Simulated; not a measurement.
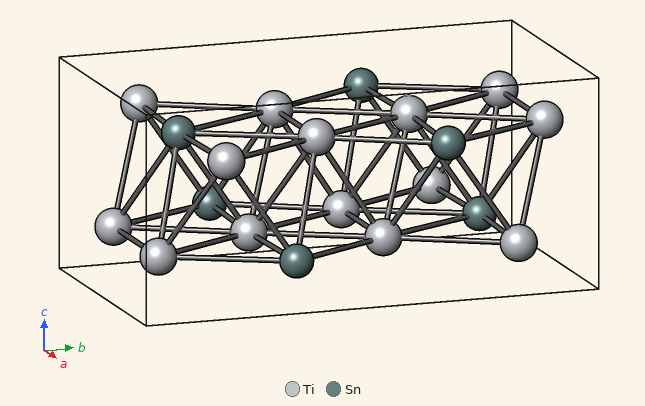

Ball-and-stick representation of a periodic structure, projected slightly off an axis. The parallelepiped is the conventional unit cell.

Cell parameters: a = 5.714 Å, b = 10.403 Å, c = 4.705 Å, α = 90.00°, β = 90.00°, γ = 90.00°.

The composition is Ti$_{3}$Sn.

Give the crystal system and centring.

Base-centred orthorhombic.

State the space group and its number.

Cmcm (No. 63), with Ti on 4c, Ti on 8g and Sn on 4c.

What extended units do the bonds make?

The bonds build a three-dimensional framework.

The cell started as a structure listed in the Materials Project. It was relaxed at fixed volume with DFT PBE, scalar-relativistic, plane waves, PAW.

Run time: the PBE fixed-volume relaxation behind this (8 atoms in its input) took 1.8 min on 2 threads of Arm Neoverse V2, with a peak memory of 0.89 GiB. The host was shared, so the time is rough. The program was a development build.
